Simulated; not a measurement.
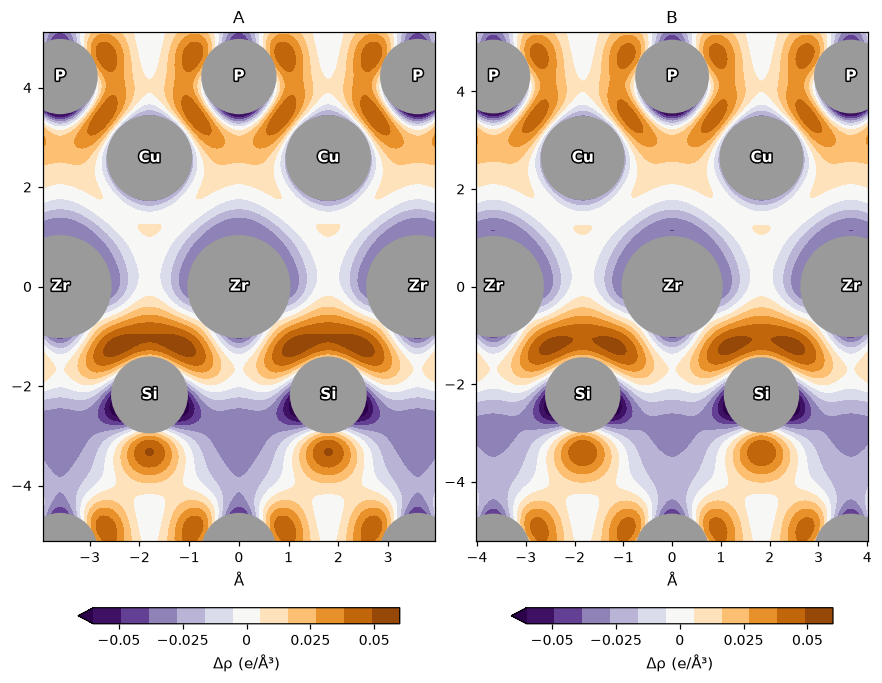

ZrCuSiP: deformation density on the (100) plane of the conventional cell at two volumes, with the same fractional coordinates and one colour scale. Grey discs cover the cores. Panel B has 106 % of the volume of panel A.

Space group P4/nmm. The cell comes from a database of computed structures, not from a measurement.

Theory: DFT PBE, scalar-relativistic, plane waves, PAW.

> How do bonds, bonding charge and pressure respond to this change of volume?

From A to B, Cu–P goes from 2.43 to 2.48 Å, and Δρ at its midpoint from +0.05 to +0.04 e/Å³.
- The pressure is −0.4 GPa in A and −7.6 GPa in B.
- Bader charges in A: Zr +1.53, Si −0.55, Cu +0.13 and P −1.11 e; in B: Zr +1.56, Si −0.56, Cu +0.14 and P −1.14 e.
- The rearranged charge is 0.20 e an atom in A and 0.20 e in B.

Run times: 88 s (base cell) and 92 s (scaled cell), on 2 threads of Intel(R) Xeon(R) Processor @ 2.50GHz (Skylake/Cascade Lake), with other jobs on the host.
